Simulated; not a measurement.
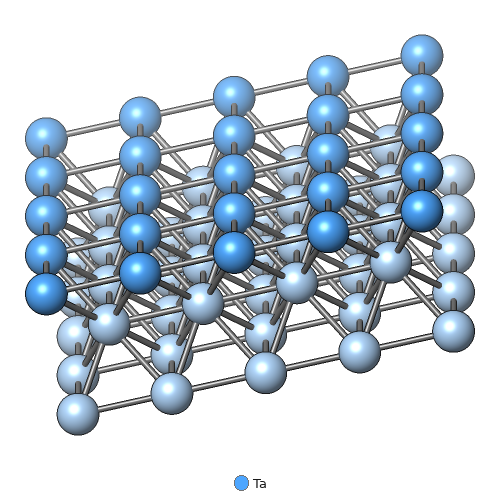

The system is O on a Ta(100) slab cut from the Fm-3m phase, its upper half relaxed before the scan (12 atoms of substrate and one adsorbate in a 2 × 2 cell); the picture shows it without the atoms that are moved over the map. 
- O is moved over the surface cell; relaxed at each place: the height of the adsorbate's atoms; substrate rigid; the origin of the map has the adsorbate above Ta9.
- Places are given modulo a cell vector. The map is drawn in real space over the plane of the surface.
- Grid: 6 × 6 points; 10 points were computed and 26 follow by symmetry.
- Places are given in fractions of the 1 × 1 surface cell.
- All energies are given in eV relative to the lowest grid point.
- Theory: DFT PBE, scalar-relativistic, plane waves, PAW. Settings: cutoff 420 eV, k-mesh 5×5×1, gaussian smearing 0.1 eV, no spin polarisation.

Range: position of O13 along the first surface vector from 0.000 to 0.833; position of O13 along the second surface vector from 0.000 to 0.833.

**What landscape does the calculation give?**

The lowest grid point is at a fourfold hollow over a second-layer Ta atom, (3/6, 3/6) of the cell vectors. A higher local minimum lies near a bridge site between two Ta atoms, (0/6, 3/6) of the cell vectors (0.62 eV above the lowest at that grid point). The highest grid point, the top site over a surface Ta atom, (0/6, 0/6) of the cell vectors, lies 1.59 eV above the lowest. On the interpolated surface the easiest way out of the lowest well to the well at a bridge site between two Ta atoms, (0/6, 3/6) of the cell vectors passes a barrier of about 0.68 eV. At the lowest point the adsorbate has 4 Ta at 2.17 Å as nearest neighbours, at the highest 1 Ta at 1.78 Å. Its relaxed height above the top atom is 0.51 Å at the lowest and 1.78 Å at the highest point.

| second ↓, first → | 0/6 | 1/6 | 2/6 | 3/6 | 4/6 | 5/6 |
| --- | --- | --- | --- | --- | --- | --- |
| 5/6 | 1.50 | 1.43 | 1.13 | 0.67 | 1.13 | 1.43 |
| 4/6 | 1.14 | 1.13 | 0.95 | 0.54 | 0.95 | 1.13 |
| 3/6 | 0.62 | 0.67 | 0.54 | 0.00 | 0.54 | 0.67 |
| 2/6 | 1.14 | 1.13 | 0.95 | 0.54 | 0.95 | 1.13 |
| 1/6 | 1.50 | 1.43 | 1.13 | 0.67 | 1.13 | 1.43 |
| 0/6 | 1.59 | 1.50 | 1.14 | 0.62 | 1.14 | 1.50 |

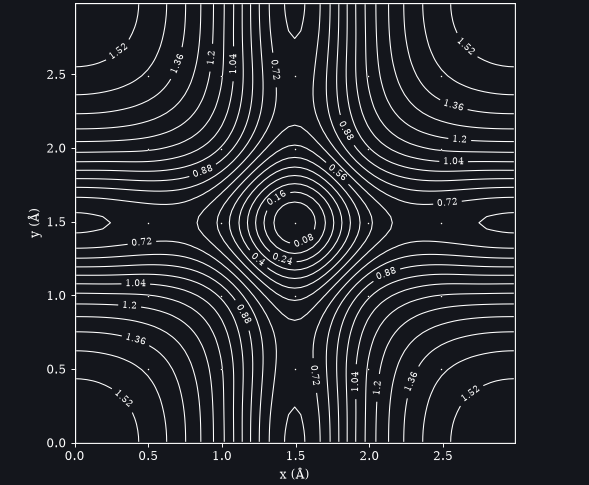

Drawn: contour lines labelled in eV, dots at the grid points, the outline of one cell of the plane. Between grid points the surface is interpolated.

Each point was launched as `dft run input.yaml --threads 4 --pin off --max-ram 12288MiB --backend cpu --events-out ev --progress --plain --runs-dir out`. Time for the 10 points that were run: 8.9 min on 4 threads of Arm Neoverse V2, on a shared host.

PAW datasets: the set soft_1.
